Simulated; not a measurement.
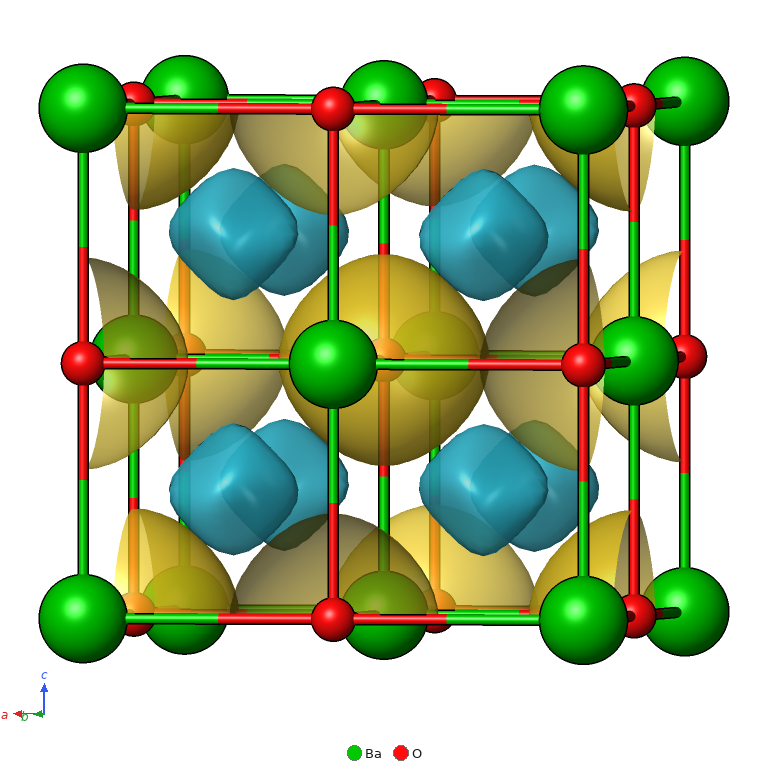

*BaO. Bonding charge density, ρ(crystal) − Σ ρ(neutral atoms): yellow surfaces at +0.04 and cyan ones at −0.04 e/Å³, in the conventional cell seen at an oblique angle (the regions close to the nuclei are left out). Cores are masked to 1.0 Å (Ba) and 0.6 Å (O).*

Space group Fm-3m; the calculation finds a residual pressure of about 3 GPa at this fixed cell.

Theory: DFT PBE, scalar-relativistic, plane waves, PAW.

The plotted fields are those of the smooth pseudo-waves, so they aren't physical inside the PAW spheres.

> Read the map: where is density gained and where lost?

Ba–O (2.75 Å): Δρ is +0.013 e/Å³ at the midpoint, so little or no bond charge builds up halfway.
- Over the whole cell, outside the masked cores, the largest gain lies at the edge of the masked core of O, and the largest loss, 0.05 e/Å³, lies 2.3 Å from a barium nucleus and 2.3 Å from an oxygen one.
- The rearranged charge, half the integral of |Δρ|, is about 0.29 e an atom.
- Bader charges: Ba +1.43 and O −1.43 e.

> Does the calculation give a gap?

It is gapped, with a Kohn–Sham gap of 2.0 eV on the k-point mesh.

Run time: 13 s on 1 thread of Arm Neoverse N1, with other jobs on the host, peak memory 0.31 GiB.
